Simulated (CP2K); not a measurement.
System: Ge, space group P4_32_12, 12 atoms in the cell.

```cif
data_structure
_symmetry_space_group_name_H-M 'P 1'
_symmetry_Int_Tables_number 1
_cell_length_a 5.9300
_cell_length_b 5.9300
_cell_length_c 6.9800
_cell_angle_alpha 90.000
_cell_angle_beta 90.000
_cell_angle_gamma 90.000
_cell_volume 245.45
loop_
_atom_site_label
_atom_site_type_symbol
_atom_site_fract_x
_atom_site_fract_y
_atom_site_fract_z
_atom_site_occupancy
Ge1 Ge 0.37500 0.16670 0.75000 1
Ge2 Ge 0.33330 0.87500 0.50000 1
Ge3 Ge 0.62500 0.83330 0.25000 1
Ge4 Ge 0.66670 0.12500 0.00000 1
Ge5 Ge 0.87500 0.33330 0.50000 1
Ge6 Ge 0.83330 0.62500 0.75000 1
Ge7 Ge 0.12500 0.66670 0.00000 1
Ge8 Ge 0.16670 0.37500 0.25000 1
Ge9 Ge 0.57500 0.42500 0.25000 1
Ge10 Ge 0.92500 0.92500 0.50000 1
Ge11 Ge 0.42500 0.57500 0.75000 1
Ge12 Ge 0.07500 0.07500 0.00000 1
```

CP2K; TASK, POTENTIAL_UZH Ge GTH-SCAN-q4; TZVP-MOLOPT-SCAN-GTH basis, no spin polarisation, no spin-orbit coupling, 5×5×4 k mesh, Fermi-Dirac smearing of 0.1 eV.

What will the band structure look like? The path is Γ–X–M–Γ–Z–R–A–Z|X–R|M–A.

A semiconductor. The gap along this path is 0.83 eV and direct: both edges lie between M and Γ. At Γ the top valence band lies only 0.04 eV lower. The top valence band spans 1.1 eV and the lowest conduction band 1.5 eV. The direct gaps are 1.64 eV at R, 2.00 eV at Γ and 2.84 eV at A.

The potentials were made for another functional. The basis of atomic orbitals isn't converged, which shifts gaps and empty levels. Spin-orbit coupling is left out, which matters for Ge. This isn't the form of Ge at room conditions, which is diamond.

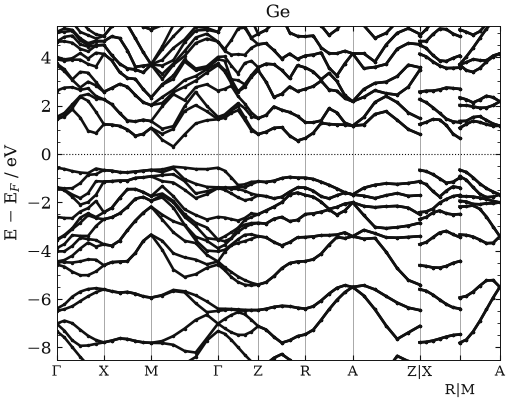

Band structure. Energies are counted from the Fermi level. The path has few k points, so lines between them are rough.

Time and hardware: the TASK band structure behind this (12 atoms in its input) needed 28 s of wall time on 3 MPI ranks of Arm Neoverse V2. Command: `OMP_NUM_THREADS=1 mpirun -n 3 cp2k.psmp -i ge_bands.inp -o ge_bands.out`. The host was shared with other jobs, which can slow a run.
